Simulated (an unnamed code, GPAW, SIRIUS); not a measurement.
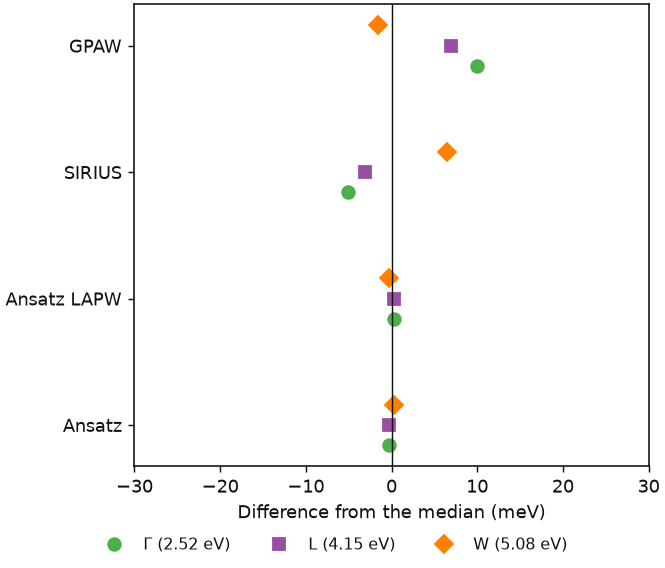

Lowest conduction level at each named k point, counted from the valence-band top at Γ, for zincblende MgSe, space group F-43m, 2 atoms in the primitive cell; cubic a = 5.938 Å. Four runs by three programs used PBEsol (no spin polarisation, no spin-orbit coupling) on the same cell and 8×8×8 k mesh. The plot shows each result less the median of the plane-wave and all-electron runs, which the legend gives.

What spread should one expect between these programs?

Answer. The plane-wave and all-electron programs (unnamed code, SIRIUS, unnamed-code LAPW and GPAW) agree within 16 meV at these points; their potentials differ as well, also in the shells treated as valence.

| program | kind | valence electrons | Γ (eV) | L (eV) | W (eV) |
| --- | --- | --- | --- | --- | --- |
| unnamed code | plane waves | 26 | 2.517 | 4.146 | 5.082 |
| unnamed-code LAPW | all-electron | – | 2.518 | 4.147 | 5.082 |
| SIRIUS | plane waves | 26 | 2.513 | 4.144 | 5.089 |
| GPAW | plane waves | 16 | 2.528 | 4.154 | 5.081 |

Settings. Unnamed-code PAW, 420 eV cutoff, Fermi-Dirac smearing of 0.05 eV (unnamed code). all-electron LAPW, Fermi-Dirac smearing of 0.05 eV (unnamed code). PseudoDojo 0.4.1 PBEsol standard (scalar relativistic), 1177 eV cutoff, Fermi-Dirac smearing of 0.05 eV (SIRIUS 7.12.0). PAW data sets generated in the run's folder for this functional, 800 eV cutoff, Fermi-Dirac smearing of 0.05 eV (GPAW).

Spin-orbit coupling is left out, which matters for Se. LDA, GGA and most meta-GGA functionals understate gaps. The usual form of MgSe is rocksalt. The unnamed code: the PAW data sets were made with another functional.

Wall-clock times with 2 atoms in the input: PBEsol single point in the unnamed code (2 runs), 1.6 to 10 s each on 1 to 2 threads of Intel Xeon at 2.7 GHz. The hosts were shared, and the unnamed code was a development build.
